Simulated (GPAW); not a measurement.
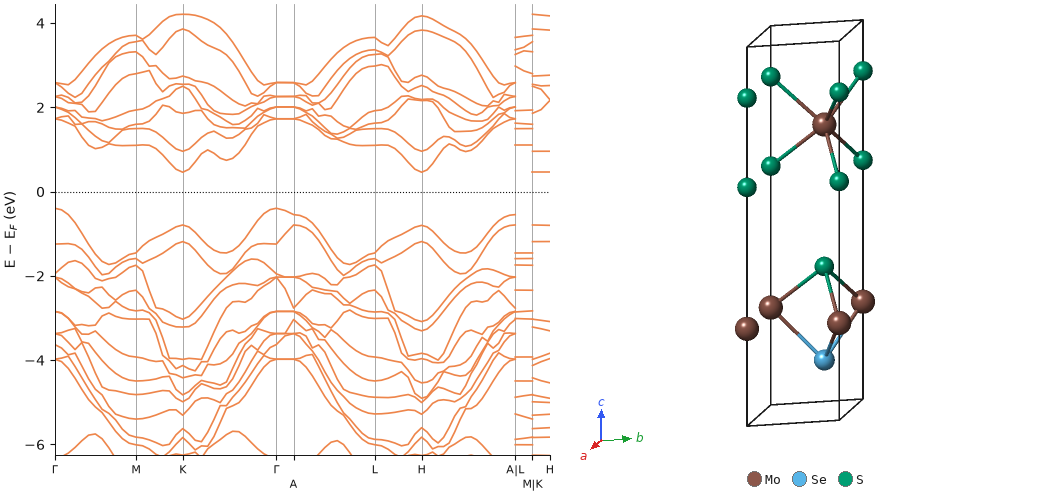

Band structure of Mo2SeS3, space group P3m1 (No. 156), 6 atoms in the cell (a = 3.217 Å, c = 13.092 Å (hexagonal axes)), beside the structure. GPAW 26.7.0; r2SCAN, GPAW PAW data sets (gpaw-data 1.2.1), no spin polarisation, no spin-orbit coupling, 6×6×2 k mesh, 600 eV cutoff, Fermi-Dirac smearing of 0.05 eV. Energies are counted from the Fermi level.

A semiconductor. The gap along this path is 0.85 eV and indirect, from the valence-band top at Γ to the conduction-band bottom at K; the smallest direct gap is 1.25 eV, at K. The top valence level at Γ is a single band, not degenerate (spin aside). The top valence band spans 1.3 eV and the lowest conduction band 1.3 eV. The direct gaps are 2.12 eV at Γ, 1.25 eV at K and 2.55 eV at L.

The PAW data sets were made with another functional. Spin-orbit coupling is left out, which matters for Mo and Se. LDA, GGA and most meta-GGA functionals understate gaps. The cell comes from a database of computed structures, and whether it is the stable form of this composition wasn't checked.

Run time: the r2SCAN band structure behind this (6 atoms in its input) took 13 min of wall time on one thread of Arm Neoverse V1. The host was shared with other jobs, which can slow a run.
